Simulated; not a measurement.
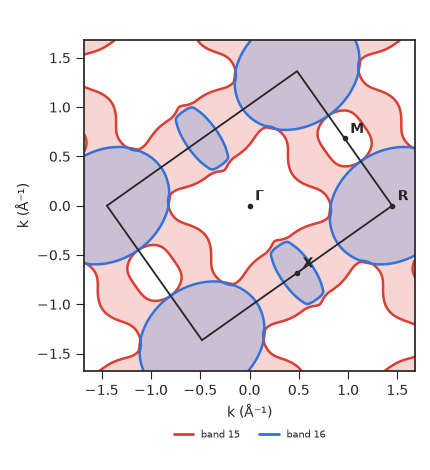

LaAg (space group Pm-3m, No. 221): cut through the Fermi surface in the plane through Γ, R and M, filled states shaded.

The calculation used DFT LDA, scalar-relativistic, plane waves, PAW; levels and slopes on a dense k mesh at the converged density. No spin polarisation. Mesh 32×32×32, interpolated with the band slopes. The geometry was not relaxed.

**At which labelled points is each band filled?**

| band | Γ | R | M | X |
| --- | --- | --- | --- | --- |
| band 15 | empty | filled | empty | filled |
| band 16 | empty | filled | empty | filled |

**What are the full three-dimensional sheets?**

Band 15: one hole pocket centred at Γ (19 % of the zone) and three hole pockets centred at M (each 1.6 % of the zone); mean Fermi speed 5.2 × 10⁵ m/s.
Band 16: one electron pocket centred at R (20 % of the zone) and three electron pockets centred at X (each 1.0 % of the zone); mean Fermi speed 4.5 × 10⁵ m/s.
A pocket cut by a face of the zone is counted once with the part on the opposite face.

Spin-orbit coupling is left out; with La and Ag it can split, shift or remove sheets. A band edge lies within 0.03 eV of the Fermi level, so pockets and density of states there aren't settled. Necks and pockets thinner than about two mesh steps aren't resolved, so separate pockets may in truth be joined.

Cost: the run behind this (2 atoms in its input) needed 45 s of wall time on one thread of Arm Neoverse V1, with a peak memory of 0.73 GiB. Launch command: `dft run input.yaml --threads 1 --pin off --max-ram 3072MiB --backend cpu --events-out ev --progress --plain --runs-dir out`. The host was shared, so the time is rough. The program was a development build.
